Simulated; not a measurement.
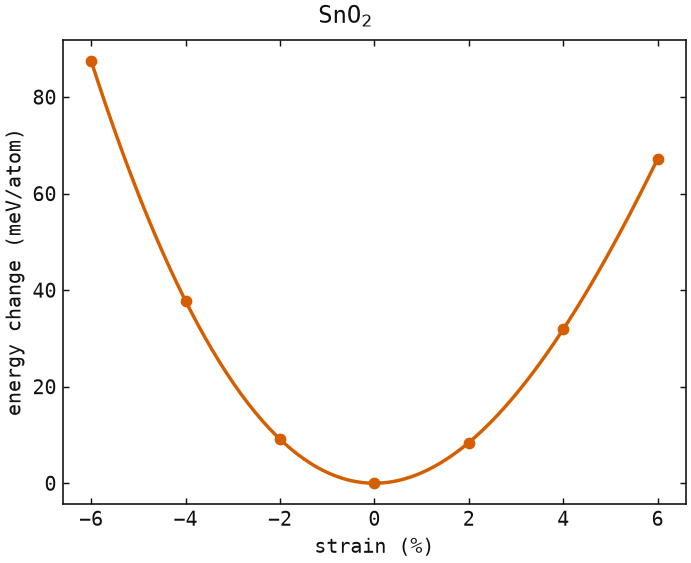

The picture above shows the energy change against strain for SnO₂, space group P4_2/mnm (No. 136).

The given structure:
```
CELL_PARAMETERS angstrom
4.76866 0.00000 0.00000
0.00000 4.77007 0.00000
0.00000 0.00000 3.21198
ATOMIC_POSITIONS crystal
Sn 0.50000 0.50000 0.50000
Sn 0.00000 0.00000 0.00000
O 0.30621 0.30635 0.00000
O 0.80621 0.19365 0.50000
O 0.19379 0.80635 0.50000
O 0.69379 0.69365 0.00000
```

Method: energy, stress and cell of a relaxed crystal along a series of strains, atoms and what the cell freedom names relaxed within the symmetry; plane waves with PAW datasets, Γ-centred k mesh; energies extrapolated to zero smearing. Level: PBEsol, no spin polarisation.

wave cutoff 420 eV; k mesh 6×6×8; occupations Gaussian; smearing width 0.02 eV; strain kind biaxial in the ab plane; cell freedom length and tilt of c free.

From this curve and the settings, what does the calculation give for the band gap, volume change and c/a at the same points?

The band gap stays open and runs from 1.499 eV at strain −6 % to 0.573 eV at 6 %. The volume change rises from −6.89 % at strain −6 % to 8.65 % at 6 %. The c/a falls from 0.7550 at strain −6 % to 0.6145 at 6 %.

```json
{"strain (%)": "-6", "band gap (eV)": "1.499", "volume change (%)": "-6.89", "c/a": "0.7550"}
{"strain (%)": "-4", "band gap (eV)": "1.302", "volume change (%)": "-4.78", "c/a": "0.7249"}
{"strain (%)": "-2", "band gap (eV)": "1.104", "volume change (%)": "-2.48", "c/a": "0.6979"}
{"strain (%)": "0", "band gap (eV)": "0.918", "volume change (%)": "0.00", "c/a": "0.6736"}
{"strain (%)": "2", "band gap (eV)": "0.760", "volume change (%)": "2.68", "c/a": "0.6517"}
{"strain (%)": "4", "band gap (eV)": "0.641", "volume change (%)": "5.57", "c/a": "0.6321"}
{"strain (%)": "6", "band gap (eV)": "0.573", "volume change (%)": "8.65", "c/a": "0.6145"}
```

Note: a crossing between the sampled k points may be missed; coarse k mesh.

Wall times with 6 atoms in the input: PBEsol single point, 11 s on one thread of Arm Neoverse V1; PBEsol cell relaxation (6 runs), 53 to 61 s each on one thread of Arm Neoverse V2. Launch command: `dft run input.yaml --threads 1 --pin off --max-ram 2560MiB --backend cpu --events-out ev --progress --plain --runs-dir out`. The times give a sense of scale, and aren't a controlled comparison. The hosts were shared with other jobs. The program was a development build.
